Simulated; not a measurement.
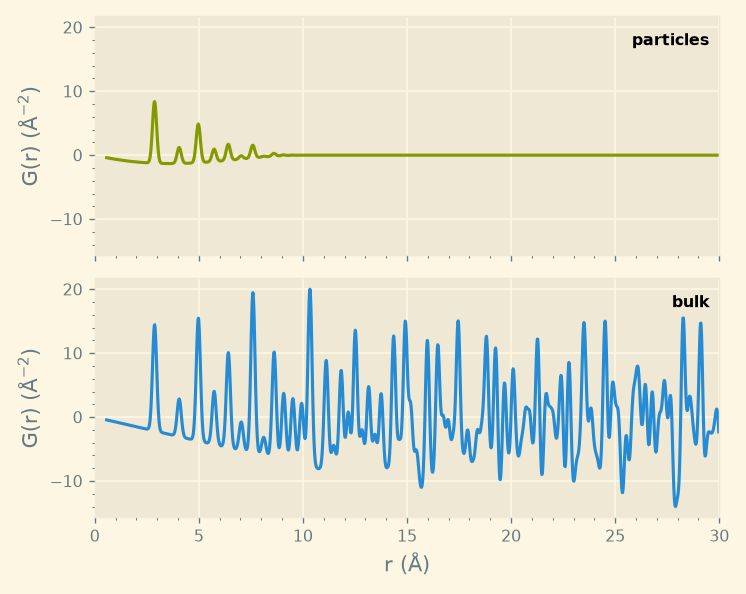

The curve is a calculated X-ray PDF: distances of the static structure, each pair weighted by the product of the atomic numbers (X-ray weights at Q = 0), broadened by Gaussians with σ = 0.10 Å, for spherical particles of Al with the bulk structure: the bulk G(r) is multiplied by the envelope of a sphere of diameter D, 1 − 3r/2D + r³/2D³, with no surface relaxation. The number density is 0.0598 atoms per Å³. It is based on coordinates from a relaxation with DFT, revPBE, plane waves (420 eV) with PAW, scalar-relativistic.

Q: Estimate the particle diameter.

A: About 10 Å (1.0 nm): the signal is half of the bulk amplitude at r ≈ 3.5 Å and vanishes at r = D, fading from view somewhat earlier.

Q: Roughly how many atoms does one particle hold?

A: About 31 (number density 0.0598 Å⁻³ times πD³/6).

Timing: the revPBE relaxation behind this needed 3.8 s on one thread (processor not recorded). The program was a development build.
